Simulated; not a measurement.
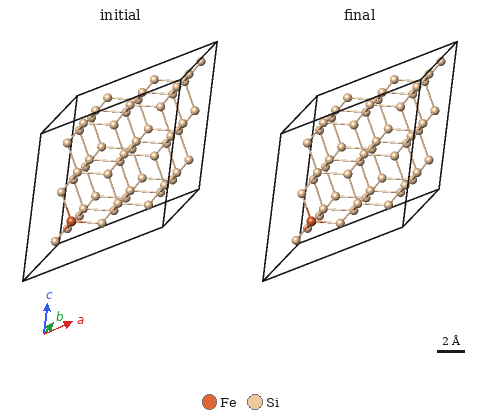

The structure of a defect cell of composition FeSi$_{53}$ (cell charge −1) before (left) and after (right) a relaxation, at one scale.

The picture is a ball-and-stick view of the cell of the calculation, seen slightly off an axis.

These are results of DFT, PBE, plane-wave PAW, default files, scalar-relativistic, not measurements. Settings: plane-wave cutoff 420 eV; k-point mesh 2 × 2 × 2; occupations fermi dirac; smearing width 0.01 eV; collinear spin; atoms relaxed in a fixed cell; force threshold 0.03 eV/Å; at most 40 steps.

Question: Describe what moved and what it gained.

Answer: The largest moves, 0.12 Å, are those of Si atoms. Fe stays in place. The cell stays as it was. Some distances before and after: Fe–Si 2.350 → 2.231 Å, Si–Si 2.350 → 2.365 Å. Among the angles between lasting bonds that change: Si–Si–Si 109.5° → 112.7°, Si–Si–Si 109.5° → 106.8°, Fe–Si–Si 109.5° → 112.0°. The energy falls by 0.296 eV per cell of the calculation in 3 geometry steps. Largest force component: 0.61 eV/Å at the start, 0.0026 eV/Å at the end.

Limits of the set-up: the cell is charged, on a uniform background, and energies carry no finite-size correction.

Cost: a run of the calculation behind this (54 atoms in its input) took 1.8 min of wall time on 4 threads of Arm Neoverse V2, with a peak memory of 4.3 GiB. Command: `dft run input.yaml --threads 4 --pin off --max-ram 8192MiB --backend cpu --events-out ev --progress --plain --runs-dir out`. The host was shared, and the program was a development build.
